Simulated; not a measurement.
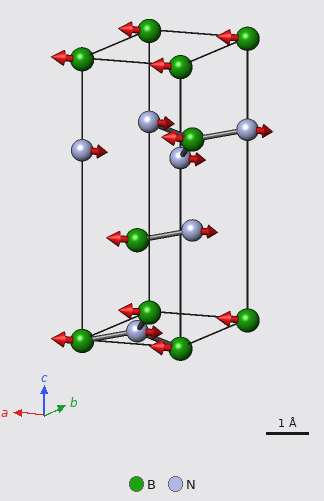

One vibrational mode of a crystal of BN relaxed at 30 GPa at the zone centre. The red arrows are the displacements of the atoms (eigenvector over the root of the mass), of arbitrary overall length and sign. Style: ball-and-stick. Shown: the conventional cell (3 times the calculation's cell), from a free direction. Lengths and directions refer to the drawn axes.

These are results of DFT LDA, scalar-relativistic, plane waves, PAW, not measurements.

Input
```yaml
crystal:
  lattice:
    - [1.2234639875, 0.7063672625, 2.4707040693]
    - [-1.2234639875, 0.7063672625, 2.4707040693]
    - [0.0, -1.412734525, 2.4707040693]
  atoms:
    - { symbol: B, position: [1.0047078832, 1.0047078832, 1.0047078832] }
    - { symbol: "N", position: [0.3277251168, 0.3277251168, 0.3277251168] }
basis:
  ecutwfc: 420
kpoints:
  mp_grid: { grid: [12, 12, 12] }
hamiltonian:
  xc: lda
scf:
  occupations: { method: fixed }
output:
  eigenvalues: true
phonons:
  method: dfpt
  dielectric: true
  rigid_motions: translations
  eigenvectors: true
```

Run as
```bash
dft run input.yaml --threads 1 --pin off --max-ram 3072MiB --backend cpu --events-out ev --progress --plain --runs-dir out
```

Frequencies are those without the non-analytic (LO–TO) term.

### Give the symmetry, activity and frequency of this mode.

This is the E mode (doubly degenerate; one member of the set is drawn) at 1476 cm⁻¹, the highest optical level, infrared- and Raman-active by symmetry. The B sublattice moves against the N sublattice, along a; it stretches the shortest B–N bonds (1.41 Å); the kinetic energy is shared as B 56 %, N 44 %. Its infrared intensity is 49 (D/Å)²/amu for the set.

The LDA phonon run behind this took 70 s of wall time on one thread of AMD EPYC (Zen 3), with a peak memory of 0.48 GiB. The host was shared with other jobs. The program was a development build.
